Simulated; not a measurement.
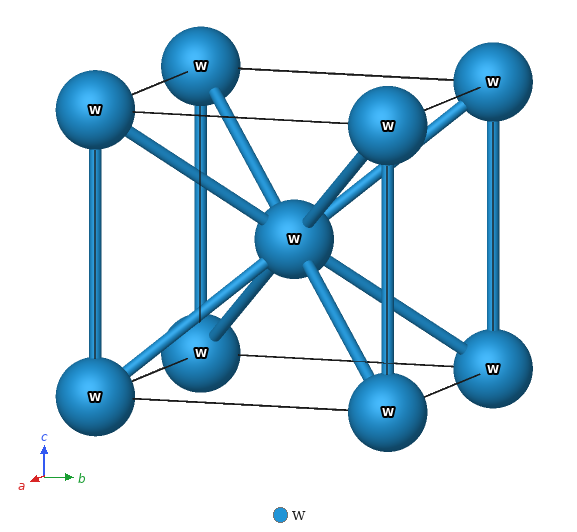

We look at a ball-and-stick model of the crystal slightly off an axis. The conventional unit cell is outlined; an atom on or near a face, edge or corner is repeated at each equivalent position. Cell: a = 3.281 Å, b = 3.281 Å, c = 3.061 Å, α = 90.00°, β = 90.00°, γ = 90.00°.

The element is tungsten. The atoms follow space group I4/mmm (No. 139); the Bravais lattice is body-centred tetragonal. The cell holds two atoms. The coordination, counted out to bonding distance, is W 10. Not all metal-metal contacts are counted.

The initial geometry was a structure as deposited in the Crystallography Open Database. The cell was then strained or its atoms displaced on purpose. The program was used for an electronic-structure calculation on it.

At this level of theory the run's own cell isn't at rest (stretched, at -14 GPa), so its distances can differ from those at equilibrium, the more so the softer the solid.

Run time: a run of the PBEsol single point behind this needed 1.6 s (wall time) on 2 threads of Arm Neoverse V2, with a peak memory of 0.32 GiB. The host was shared, so the time is rough. The program was a development build.
